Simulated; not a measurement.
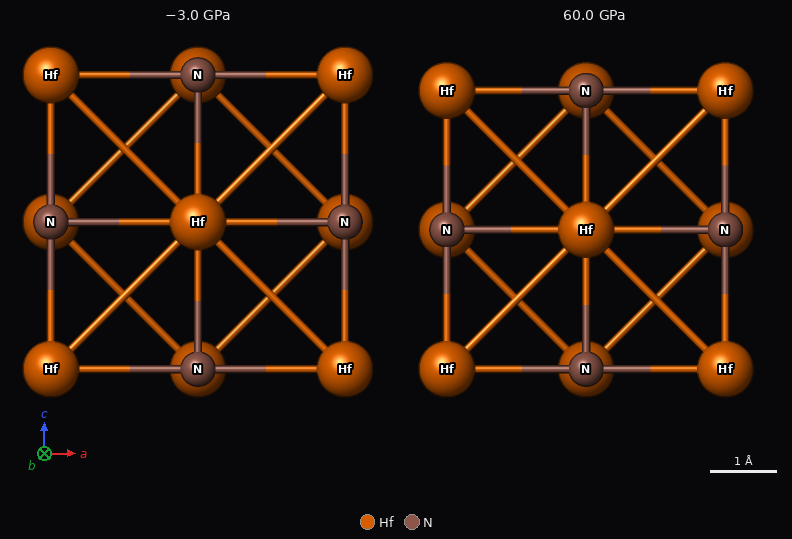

Crystalline HfN (set up in Fm-3m), relaxed (cell and atoms) at several target pressures. The picture shows the first and the last member. The picture is a ball-and-stick view of the conventional cell (4 times the calculation's cell), seen along the b axis. Lengths and directions refer to the drawn axes.

Computed with an electronic-structure code: DFT PBEsol, scalar-relativistic, plane waves, PAW. Settings: plane-wave cutoff 420 eV; k-point mesh 16 × 16 × 16; occupations gaussian; smearing width 0.1 eV; no spin polarisation; cell and atoms relaxed; force threshold 0.008 eV/Å.

| pressure (GPa) | volume (Å³/atom) | a (Å) |
| --- | --- | --- |
| −3.0 | 11.526 | 4.518 |
| 0.0 | 11.404 | 4.502 |
| 3.0 | ? | ? |
| 8.0 | 11.105 | 4.462 |
| 15.0 | 10.871 | 4.431 |
| 30.0 | 10.446 | 4.372 |
| 60.0 | 9.787 | 4.278 |

> Fill in the missing row.

Murnaghan's form V = V₀(1 + B′P/B₀)^(−1/B′), with V₀ = 11.404 Å³ from the row at zero pressure, fits the other rows with B₀ = 286 GPa and B′ = 3.96 (largest miss 0.002 Å³). At 3.0 GPa it gives 11.404 × (1 + 3.96 × 3.0/286)^(−1/3.96) = 11.287 Å³ per atom. The calculation gives 11.285 Å³/atom (a = 4.486 Å). The estimate is 0.002 Å³/atom too high. From the first member to the last: Hf–Hf 3.195 → 3.025 Å, Hf–N 2.259 → 2.139 Å.

The whole series:

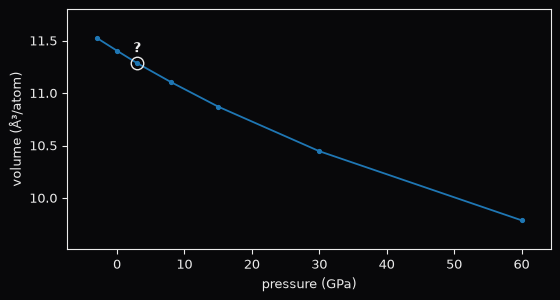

Whether another phase lies lower wasn't checked.

Timing: 7 of the runs behind this (inputs of 2 atoms) took 19 to 42 s of wall time each (median 25 s), on one thread of Arm Neoverse N1 or Arm Neoverse V1. For example: PBEsol cell relaxation, 22 s. Launch command: `dft run input.yaml --threads 1 --pin off --max-ram 2560MiB --backend cpu --events-out ev --progress --plain --runs-dir out`. The hosts were shared, and the program was a development build.
